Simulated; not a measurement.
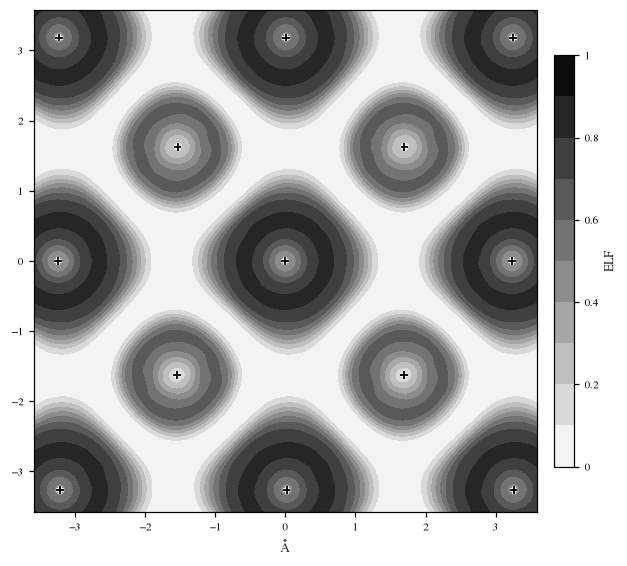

The electron localisation function on a plane through atoms (crosses mark nuclei in the plane).

Level of theory: DFT, PAW plane waves, PBEsol.

Candidates:
A. NaF, a = 3.23 Å, b = 3.24 Å, c = 5.57 Å, α = 90.02°, β = 106.60°, γ = 119.62°. Space group P1; built by placing these elements on a known structure type; not relaxed (largest force 0.5 eV/Å); computed pressure about 2 GPa in this cell.
B. CaAgAs, a = 7.24 Å, b = 7.24 Å, c = 4.29 Å, α = 90.00°, β = 90.00°, γ = 120.00°. Space group P-62m; computed pressure about −3 GPa in this cell.

Which system is this?

Candidate A: NaF on the (011) plane of the conventional cell, which holds Na and F. Na–F (2.20 Å): the ELF peaks at about 0.80 in the valence shell of F, 0.6 Å from its nucleus, and is about 0.05 at the midpoint; a closed-shell, largely ionic contact. Na–F (2.24 Å): the ELF peaks at about 0.80 in the valence shell of F, 0.6 Å from its nucleus, and is about 0.05 at the midpoint: a largely ionic contact.

Of two timed runs behind this (inputs of 4 to 9 atoms), the shorter took 20 s of wall time and the longer 72 s, on one thread (processor not recorded). The program was a development build.
